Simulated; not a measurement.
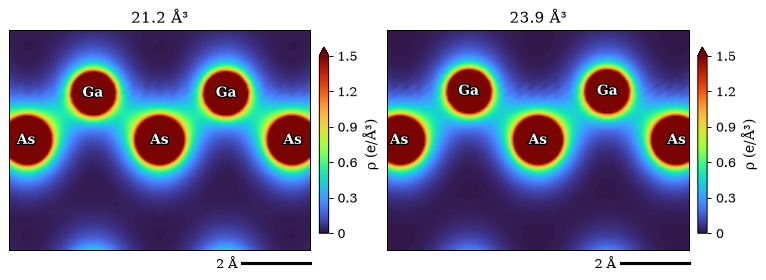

GaAs. The valence pseudo-density of cells scaled evenly to different volumes (given per atom above each panel), on the (101̄) plane of each (indices in the axes of the cell below), at one length scale and on one colour scale.

Level of theory: Kohn-Sham DFT of a periodic cell, rPW86-PBE, built-in PAW.

In a PAW calculation such maps are meaningful between the atoms, not at the nuclei.

The largest cell:

```
As Ga
1.0
     0.00000    2.88229    2.88229
     2.88229    0.00000    2.88229
     2.88229    2.88229    0.00000
As Ga
1 1
Direct
  0.75000 0.75000 0.75000
  0.00000 0.00000 0.00000
```

| volume (Å³/atom) | Ga–As contact in the plane (Å) | ρ at its midpoint (e/Å³) | pressure (GPa) | 
| --- | --- | --- | --- |
| 21.23 | 2.398 | 0.539 | 12.0 | 
| 21.69 | 2.415 | ? | ? | 
| 23.94 | 2.496 | 0.462 | 2.2 | 

Question: Estimate the missing row, and compare with the calculation.

Answer: Over the known rows ln ρ falls by 1.57 per Å of Ga–As distance (the line through the two), which gives 0.525 e/Å³ at 2.415 Å; the calculation gives 0.525 e/Å³. For the pressure, a straight line in volume between the neighbouring rows gives 10.3 GPa; the calculation gives 9.9, lower because pressure rises ever faster on compression.

Timing: 3 timed runs behind this (rPW86-PBE single point; inputs of 2 atoms) took 1.3 to 1.4 s of wall time each, on 2 threads of Arm Neoverse V2. Launch command: `dft run input.yaml --threads 2 --pin off --max-ram 5120MiB --backend cpu --events-out ev --progress --plain --runs-dir out`. The hosts were shared, and the program was a development build.
